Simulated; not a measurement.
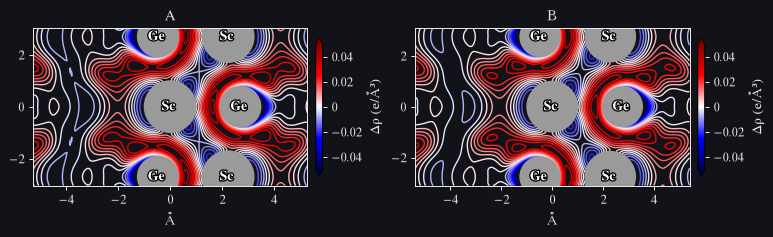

ScGe: deformation density on the (101) plane of the conventional cell at two volumes, with the same fractional coordinates and one colour scale. Grey discs cover the cores. Panel A has 94 % of the volume of panel B.

Space group Cmcm. The cell comes from a database of computed structures, not from a measurement.

Computed with DFT PBE, scalar-relativistic, plane waves, PAW.

> How do bonds, bonding charge and pressure respond to this change of volume?

From B to A, Ge–Sc goes from 2.76 to 2.71 Å, and Δρ at its midpoint from +0.027 to +0.029 e/Å³.
- The pressure is 0.9 GPa in B and 7.5 GPa in A.
- The rearranged charge is 0.16 e an atom in B and 0.16 e in A.

Time and hardware: two timed runs behind this (inputs of 4 atoms) took 38 s of wall time each, on one thread of Intel Xeon 6975P-C (Granite Rapids). The hosts were shared, so the times are rough. The program was a development build.
